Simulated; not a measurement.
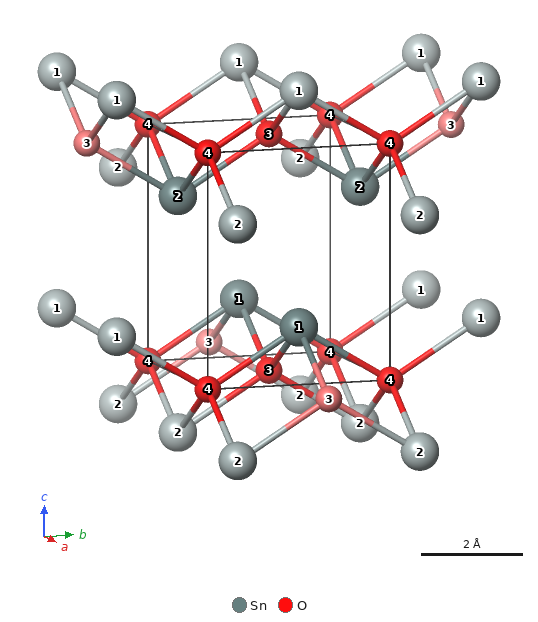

Fig. 1: The structure as given in the input (ball-and-stick view of the cell of the calculation, seen slightly off an axis; neighbours outside the cell are drawn fainter; atoms are numbered from 1 in the order of the input). An atom can appear more than once, as a periodic image.

# SnO: geometry relaxation

The run: geometry relaxation of SnO (P4/nmm, 4 atoms in the cell). Method and program: DFT PBEsol, scalar-relativistic, plane waves, PAW, no spin polarisation.

The structure derives from a Materials Project entry. Figures and captions count atoms from 1; the log counts them from 0 in places.

What the program printed:
```
Engine: dft, aarch64-unknown-linux-gnu
Pseudopotentials: kind: paw
Pseudopotential: Sn, paw, valence charge 14, recommended cutoff 420 eV (normal), Sn.paw
Pseudopotential: O, paw, valence charge 6, recommended cutoff 420 eV (normal), O.paw
Functional definition: PBEsol
  exchange = pbesol_x
  correlation = pbesol_c
Crystal: 4 atoms, lattice volume = 68.831 Å³
Basis set: ecut = 420 eV, 1335 PW (Γ), exchange–correlation on 54×54×64 points (8 copies of the dense FFT grid, shifted against one another)
Bands: 24, of which v1, the nominal top of the filled ones, is band 20 counted from 1 (19 counted from 0)
Symmetry: 16 space group operations
Space group: P4/nmm (ITA 129), of the structure as read, at distance tolerance 4.1e-5 Å
k-points: 168 of 1440
Non-local potential: Sn, projectors of the file, l = 0: 2, l = 1: 2, l = 2: 2, l = 3: 2
Non-local potential: O, projectors of the file, l = 0: 2, l = 1: 2, l = 2: 1
PAW form: soft (Blöchl's): semilocal exchange-correlation on the pseudo side does not see the compensation charge
PAW frozen core: Sn, regenerated for the run's functional, and the local potential with it (the file was generated under x = pbe(κ = 0.804, μ = 0.2195149727645171), c = pbe(β = 0.06672455060314922))
PAW frozen core: O, regenerated for the run's functional, and the local potential with it (the file was generated under x = pbe(κ = 0.804, μ = 0.2195149727645171), c = pbe(β = 0.06672455060314922))
PAW one-centre angular grid: Sn, 590 points (default); XC on 64 Gauss nodes
PAW one-centre angular grid: O, 110 points (default); XC on 64 Gauss nodes
Initial density: superposition of atomic densities (neutral atoms: chi_scale 0, normalization atom), corrected by the library's trained network
Initial wavefunctions: pseudopotential atomic-orbital guess
Functional: x = pbesol(κ = 0.804, μ = 0.12345679012345678), c = pbesol(β = 0.046)
SCF iter   1: F=—  HF=-13021.447730 eV  |F-HF|=—  |Δ(HF+E_count)|=         —  Δρ=1.40e-2  dr2=1.12e-1  ethr=1.77e-3  ⟨swp⟩=5.8  Hψ=18193  notcnv=0
preconditioner: auto → Resta (q_TF=auto, 2.492 Å⁻¹)  ε∞=3.5  [insulator: Δε(μ)=0.138 eV  Ē_g=17.990 eV  σ=0.100 eV  W_gap=0.59  n_scr=18 (ndim 8)  ℏωp=28.3 eV  f_vac=0.013  D(μ)=0.20/eV (n_scr^D=0)  ε∞_Penn≈3.5]
SCF iter   2: F=—  HF=-13021.423934 eV  |F-HF|=—  |Δ(HF+E_count)|=   2.38e-2  Δρ=4.64e-3  dr2=1.36e-2  ethr=2.80e-4  ⟨swp⟩=2.0  Hψ=7429  notcnv=0
preconditioner: auto → Kerker (q_TF=auto, 2.492 Å⁻¹)  [metal: Δε(μ)=0.088 eV  Ē_g=18.038 eV  σ=0.100 eV  W_gap=0.47  n_scr=18 (ndim 8)  ℏωp=28.3 eV  f_vac=0.013  D(μ)=0.13/eV (n_scr^D=0)]
SCF iter   3: F=—  HF=-13021.421196 eV  |F-HF|=—  |Δ(HF+E_count)|=   2.74e-3  Δρ=1.25e-3  dr2=1.32e-3  ethr=3.39e-5  ⟨swp⟩=2.0  Hψ=5193  notcnv=0
SCF iter   4: F=—  HF=-13021.420987 eV  |F-HF|=—  |Δ(HF+E_count)|=   2.10e-4  Δρ=3.19e-4  dr2=1.35e-4  ethr=3.30e-6  ⟨swp⟩=2.6  Hψ=7276  notcnv=0
SCF iter   5: F=—  HF=-13021.420979 eV  |F-HF|=—  |Δ(HF+E_count)|=   8.20e-6  Δρ=1.16e-4  dr2=1.82e-5  ethr=3.38e-7  ⟨swp⟩=2.9  Hψ=7603  notcnv=0
SCF iter   6: F=—  HF=-13021.420938 eV  |F-HF|=—  |Δ(HF+E_count)|=   4.07e-5  Δρ=3.30e-5  dr2=9.77e-7  ethr=4.54e-8  ⟨swp⟩=2.1  Hψ=5297  notcnv=0
SCF iter   7: F=-13021.420938 eV  HF=-13021.420938 eV  |F-HF|=2.89e-8  |Δ(HF+E_count)|=   3.51e-7  Δρ=1.19e-5  dr2=8.93e-8  ethr=2.50e-10  ⟨swp⟩=11.4  Hψ=32095  notcnv=0
SCF 1 converged in 7 iterations: F = -13021.420938 eV  dr2 = 8.93e-8
  greatest PAW one-centre occupation: 0.994 electrons in one spin orbital (limit 2), on the Sn atom at site 1 (counted from 0), in its partial waves of l = 2
relax step   1: F+E_penalty+E_count = -13021.42093822 eV  Δ(F+E_penalty+E_count) = +0.000e0 eV  max|allowed force component| = 1.872e-3 eV/Å  Δτ_max = 0.0000 Å  P = -0.000 GPa  Ω = 68.831 Å³  (7 SCF iters, dr2 threshold 1.00e-7 eV, accepted)
Initial density: handed on by an earlier stage of this run
Initial wavefunctions: pseudopotential atomic-orbital guess (no wavefunctions were taken with the density)
iter 1 solved again at ethr=1.03e-7 eV; its pass at ethr=3.10e-3 eV (dr2=4.13e-5 eV) is discarded
SCF iter   1: F=—  HF=-13021.420980 eV  |F-HF|=—  |Δ(HF+E_count)|=         —  Δρ=1.18e-5  dr2=8.87e-8  ethr=1.03e-7  ⟨swp⟩=3.3  Hψ=28891  notcnv=0
preconditioner: auto → Kerker (q_TF=auto, 2.492 Å⁻¹)  [metal: Δε(μ)=0.058 eV  Ē_g=18.048 eV  σ=0.100 eV  W_gap=0.31  n_scr=18 (ndim 8)  ℏωp=28.3 eV  f_vac=0.010  D(μ)=0.15/eV (n_scr^D=0)]
SCF iter   2: F=—  HF=-13021.420938 eV  |F-HF|=—  |Δ(HF+E_count)|=   4.16e-5  Δρ=7.66e-6  dr2=4.42e-8  ethr=2.22e-10  ⟨swp⟩=2.4  Hψ=7498  notcnv=0
SCF iter   3: F=—  HF=-13021.420938 eV  |F-HF|=—  |Δ(HF+E_count)|=   2.92e-8  Δρ=2.92e-6  dr2=8.96e-9  ethr=1.10e-10  ⟨swp⟩=2.1  Hψ=5213  notcnv=0
SCF iter   4: F=—  HF=-13021.420938 eV  |F-HF|=—  |Δ(HF+E_count)|=   4.46e-9  Δρ=1.91e-6  dr2=3.05e-9  ethr=2.24e-11  ⟨swp⟩=2.0  Hψ=5383  notcnv=0
SCF iter   5: F=—  HF=-13021.420938 eV  |F-HF|=—  |Δ(HF+E_count)|=  4.98e-10  Δρ=5.85e-7  dr2=4.08e-10  ethr=7.63e-12  ⟨swp⟩=2.0  Hψ=5198  notcnv=0
SCF iter   6: F=-13021.420938 eV  HF=-13021.420938 eV  |F-HF|=2.18e-11  |Δ(HF+E_count)|=  7.64e-11  Δρ=1.19e-7  dr2=2.77e-11  ethr=1.00e-12  ⟨swp⟩=5.2  Hψ=21156  notcnv=0
SCF 2 converged in 6 iterations: F = -13021.420938 eV  dr2 = 2.77e-11
relax step   2: F+E_penalty+E_count = -13021.42093824 eV  Δ(F+E_penalty+E_count) = -1.923e-8 eV  max|allowed force component| = 1.847e-3 eV/Å  Δτ_max = 0.0000 Å  P = -0.000 GPa  Ω = 68.831 Å³  stress off target by 1.94e-2 GPa  SCF on the basis re-selected at this cell (its energy is not comparable with the rows above)  (6 SCF iters)
```

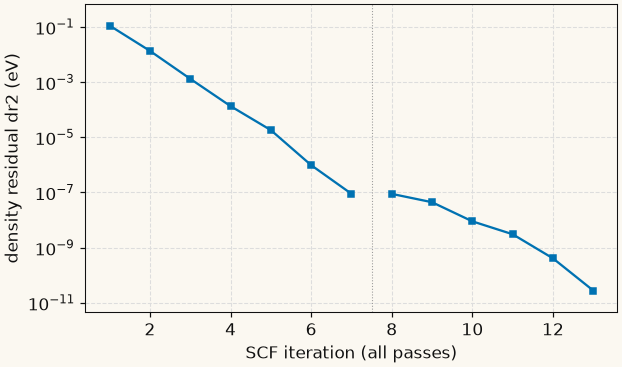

Fig. 2: Convergence of the self-consistent field: density residual dr2 against the SCF iteration. The dotted lines part the SCF passes of the relaxation: geometry steps, rejected trials and re-solves on a re-selected basis. The passes take 7 and 6 iterations.

```
basis re-selected at this cell: Δ(F+E_penalty+E_count) = -1.923e-8 eV, ΔP = +0.000 GPa vs the last step (what re-selecting the basis moved, of the pressure what is left beyond the Pulay correction that the steps carried, after the strain that the cell walked since its last selection, with what the two solves' SCF thresholds leave and, on support functions, any second-order correction that the steps lacked; it is no measure of the basis error at this ecutwfc). This SCF's stress stands 1.94e-2 GPa from its target on what of the cell is left free (relax.cell.stress_tol is 5.00e-2 GPa) and its largest allowed force component is 1.85e-3 eV/Å (relax.f_tol is 5.00e-3 eV/Å): within both
SCF converged after 6 iterations
Free energy (F): -13021.420938 eV
Harris-Foulkes:  -13021.420938 eV  (|F-HF|=2.18e-11)
Internal energy: -13021.420186 eV  (E = F + TS)
E sigma→0 (E₀):  -13021.420562 eV
Entropy (-TS):   -0.000752 eV (-0.188 meV/atom)
Fermi energy:    10.128902 eV
--- Per-component energies (eV) ---
  E_band       = -179.558922
  E_kinetic    = 723.745443
  E_local      = -2594.283113  (includes V_loc(G=0)·N_el)
  E_nonlocal   = 36.353713
  E_hartree    = 1408.269315
  E_xc         = -904.380971
  E_vxc        = -380.998802  (∫ρ·V_xc dr)
  E_paw        = -8435.146176  (= ΣΔE_a)
  E_vpaw       = -780.919551  (= ΣTr[D̂ρ^β])
  E_aug_tail   = 0.004790  (compensation charges beyond the density's cutoff)
  E_ewald      = -3256.623442
  E_core_change = 0.640255  (= ΣΔE_core)
  E_smearing   = -0.000752  (= −TS)
  E_closure    = -0.000000  (closes the sum)
  Σ components = -13021.420938   (vs F -13021.420938, Δ=0.00e0)
--- Forces (eV/Å), atoms counted from 1 ---
  atom   1  Sn     0.00000000     0.00000000     0.00184663
  atom   2  Sn     0.00000000     0.00000000    -0.00184663
  atom   3  O      0.00000000     0.00000000    -0.00000000
  atom   4  O      0.00000000     0.00000000     0.00000000
  max |Σ_I F_I| component: 0.00e0 eV/Å
--- Stress (GPa, compression-positive) ---
        0.009232       0.000000       0.000000
        0.000000       0.009232       0.000000
        0.000000       0.000000      -0.019438
  P = ⅓ Tr σ = -0.0003 GPa (-0.003 kbar)
--- Band table (eV; the first three rows and the last of 168) ---
  k-point 0: bands = ["-11.8781", "-11.4338", "-11.4338", "-11.4293", "-11.3866", "-11.3764", "-11.3248", "-11.3189", "-11.2974", "-11.2974", "-10.1141", "-7.3915", "2.4189", "3.2271", "3.7445", "3.7445", "6.5861", "6.8947", "6.8947", "10.0745", "12.2248", "14.6016", "14.6267", "14.6267"]
  k-point 1: bands = ["-11.8761", "-11.4313", "-11.4312", "-11.4312", "-11.3853", "-11.3750", "-11.3262", "-11.3203", "-11.3004", "-11.3004", "-10.1097", "-7.3916", "2.0165", "3.7335", "3.7570", "3.7570", "6.5785", "6.8933", "6.8933", "10.0094", "12.0644", "14.2723", "14.2723", "14.6435"]
  k-point 2: bands = ["-11.8709", "-11.4366", "-11.4238", "-11.4238", "-11.3813", "-11.3708", "-11.3302", "-11.3241", "-11.3088", "-11.3088", "-10.0981", "-7.3918", "1.4855", "3.7902", "3.7902", "4.5740", "6.5572", "6.8894", "6.8894", "9.7519", "11.7855", "13.7168", "13.7168", "14.5229"]
  k-point 167: bands = ["-11.7885", "-11.7885", "-11.3944", "-11.3944", "-11.3657", "-11.3657", "-11.3392", "-11.3392", "-11.2961", "-11.2961", "-8.2933", "-8.2933", "1.0273", "1.0273", "4.3888", "4.3888", "7.2708", "7.2708", "7.5644", "7.5644", "12.3470", "12.3470", "14.2272", "14.2272"]
--- Relaxed structure (1 steps of the walk, 1 accepted, 1 SCFs on fresh bases) ---
  F+E_penalty+E_count = -13021.42093824 eV   max|allowed force component| = 1.847e-3 eV/Å   (the final SCF, on the basis selected at the relaxed cell)
  cell:  # Å, volume = 68.8309 Å³
    - [3.8052939766, 0.0, 0.0]
    - [0.0, 3.8052939766, 0.0]
    - [0.0, 0.0, 4.7534315652]
  atoms:
    - { symbol: Sn, position: [0.0, 0.49999999999999994, 0.24239942519999996] }
    - { symbol: Sn, position: [0.49999999999999994, 0.0, 0.7576005747999999] }
    - { symbol: O, position: [0.49999999999999994, 0.49999999999999994, 0.0] }
    - { symbol: O, position: [0.0, 0.0, 0.0] }
```

Trajectory as extended XYZ (Å, eV, eV/Å), 2 frames, from step=1 to step=2:
```
4
Lattice="3.8053 0.0000 0.0000 0.0000 3.8053 0.0000 0.0000 0.0000 4.7534" Properties=species:S:1:pos:R:3:forces:R:3 step=1 energy=-13021.42094 pressure_GPa=-0.00
Sn    0.0000    1.9026    1.1522    0.0000   0.0000   0.0019
Sn    1.9026    0.0000    3.6012    0.0000   0.0000  -0.0019
O     1.9026    1.9026    0.0000    0.0000   0.0000   0.0000
O     0.0000    0.0000    0.0000    0.0000   0.0000   0.0000
4
Lattice="3.8053 0.0000 0.0000 0.0000 3.8053 0.0000 0.0000 0.0000 4.7534" Properties=species:S:1:pos:R:3:forces:R:3 step=2 energy=-13021.42094 pressure_GPa=-0.00
Sn    0.0000    1.9026    1.1522    0.0000   0.0000   0.0018
Sn    1.9026    0.0000    3.6012    0.0000   0.0000  -0.0018
O     1.9026    1.9026    0.0000    0.0000   0.0000   0.0000
O     0.0000    0.0000    0.0000    0.0000   0.0000   0.0000
```

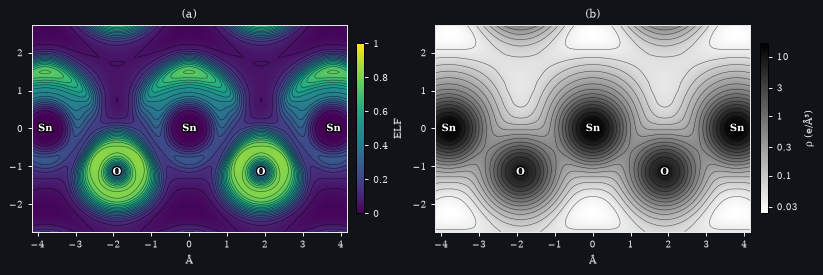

Fig. 3: (a) ELF; (b) valence charge density (pseudo) on the (010) plane of the conventional cell. Sn–O (2.22 Å): the density is about 0.48 e/Å³ at the midpoint; the ELF is about 0.20 at the midpoint (no shared pair; the contact is polar). Away from the nuclei the density in this plane falls to 0.02 e/Å³ at its lowest. The plotted fields are those of the smooth pseudo-waves, so they aren't physical inside the PAW spheres.

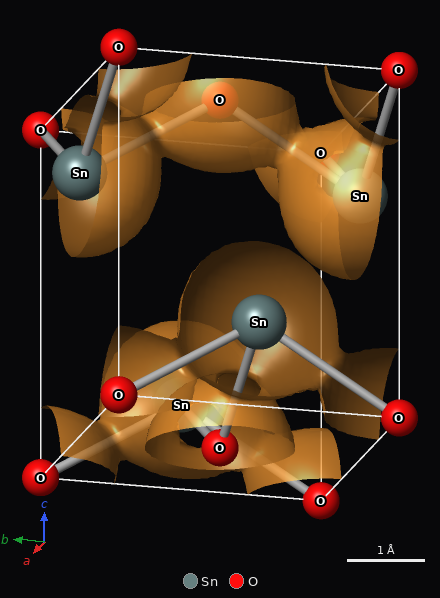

Fig. 4: Isosurface of the valence charge density (pseudo) at 0.4 e/Å³ (orange), seen at an oblique angle. Sticks mark near contacts. The outline is the cell set on symmetry axes. At this value the density is joined into sheets; it holds about 80 % of the electrons treated as valence (semicore included). On the grid the lowest density along these lines, outside the cores, is 0.48 e/Å³ (Sn–O, 2.22 Å).

This output came from the following input.

Input:
```yaml
crystal:
  lattice:
    - [3.8052939766, 0.0, 0.0]
    - [0.0, 3.8052939766, 0.0]
    - [0.0, 0.0, 4.7534315652]
  atoms:
    - { symbol: Sn, position: [0.0, 0.5, 0.2423994252] }
    - { symbol: Sn, position: [0.5, 0.0, 0.7576005748] }
    - { symbol: O, position: [0.5, 0.5, 0.0] }
    - { symbol: O, position: [0.0, 0.0, 0.0] }
basis:
  ecutwfc: 420
kpoints:
  mp_grid: { grid: [12, 12, 10] }
hamiltonian:
  xc: pbesol
scf:
  occupations: { method: gaussian, width: 0.1 }
output:
  forces: true
  stress: true
  eigenvalues: true
  write_density: true
  write_potential: true
  elf: true
  volumetric_format: npy
relax:
  adjacent_minimum: "off"
  f_tol: 0.005
  max_steps: 80
  cell: { stress_tol: 0.05 }
```

Run as:
```bash
dft run input.yaml --threads 2 --pin off --max-ram 5120MiB --backend cpu --events-out ev --progress --plain --runs-dir out
```

Key numbers:

| quantity | value |
| --- | --- |
| outcome | converged |
| space group (tolerance 0.01 Å) | P4/nmm (129) |
| electrons treated | 40 |
| free energy | −13021.4209 eV |
| Fermi energy | 10.129 eV |
| gap on the k-point mesh | none (metallic) |
| pressure | 0.00 GPa |
| final volume | 68.83 Å³ |
| largest force (length of the vector) at the end | 0.002 eV/Å |
| final cell | a = 3.805 Å, b = 3.805 Å, c = 4.753 Å, α = 90.00°, β = 90.00°, γ = 90.00° |
| hardware | 2 threads of Arm Neoverse V2, 24 GiB of memory available, shared host |
| wall time | 16 s (CPU time 32 s) |
| peak memory | 0.5 GiB |
